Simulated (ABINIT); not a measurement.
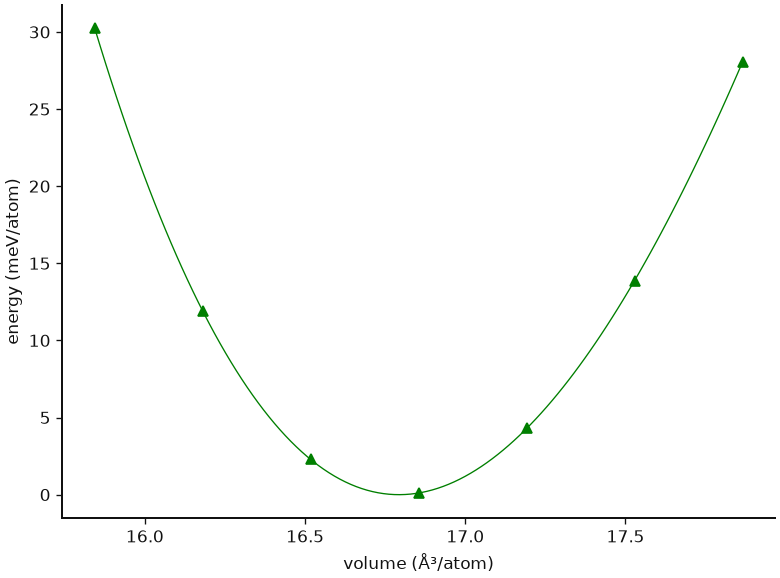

Plotted: energy against volume.

Method: plane-wave DFT, no spin polarisation; energies at scaled volumes of the given cell, shape and fractions fixed, counted from the fit's minimum, third-order Birch-Murnaghan fit (ABINIT 10.8.3). Level: BP86 with D3.

For which of these solids was it computed?
A. BAs, F-43m (No. 216)
B. Au, Fm-3m (No. 225)
C. C, Fd-3m (No. 227)

B, Au: energy from 0.11 meV/atom to 30.26 meV/atom, V0 16.79 Å³/atom, B0 155 GPa. The others give: C, energy from 0.03 meV/atom to 29.60 meV/atom, V0 5.666 Å³/atom, B0 432 GPa; BAs, energy from 0.00 meV/atom to 21.83 meV/atom, V0 13.61 Å³/atom, B0 134 GPa.

For Au, limits of the calculation: pressures at fixed basis lie under the slope of the energies; spin-orbit coupling left out, heavy elements.

For BAs, limits of the calculation: pressures at fixed basis lie under the slope of the energies.

For C, limits of the calculation: pressures at fixed basis lie under the slope of the energies.

Timing: 3 timed runs behind this (BP86+D3 equation of state) took 41 s to 2.1 min of wall time each, on one thread of Arm Neoverse V1. Launch command: `abinit run.abi > log 2>&1`. The hosts were shared with other jobs.
